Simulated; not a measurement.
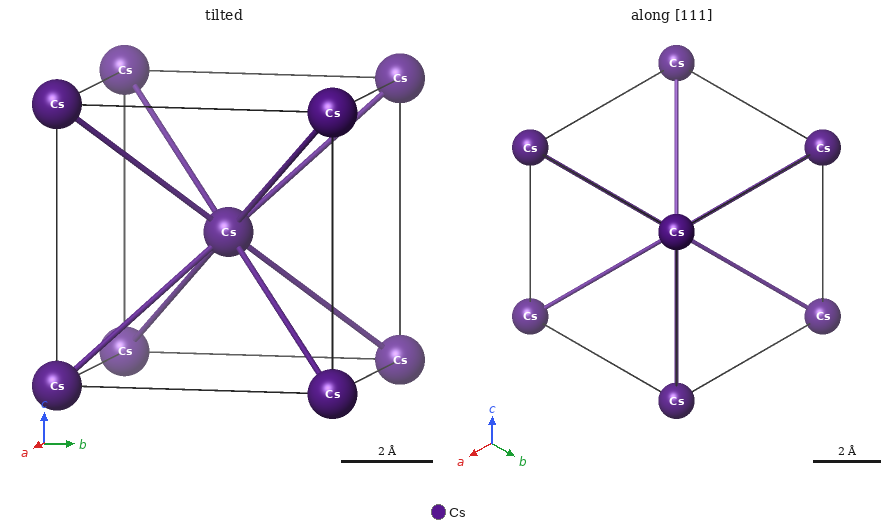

Shown here is a ball-and-stick view of the crystal, taken slightly off an axis and along [111]. The frame is the conventional unit cell; atoms at its boundary are shown with their periodic copies.

Give a description of the structure.

The element is caesium. Its lattice is body-centred cubic, its space group Im-3m (No. 229). The structure is of the kind named body-centred cubic (W type). The cell holds two atoms. Each Cs atom is coordinated by eight Cs in a cubic arrangement at about 5.4 Å. The bonds build a three-dimensional framework.

The model was built from a structure listed in the Materials Project. Earlier steps of the study may have refined or changed the cell and positions. It was set up as input for a calculation with the program.

Time and hardware: the PBE relaxation behind this lasted 0.02 s of wall time on one thread (processor not recorded). The program was a development build.
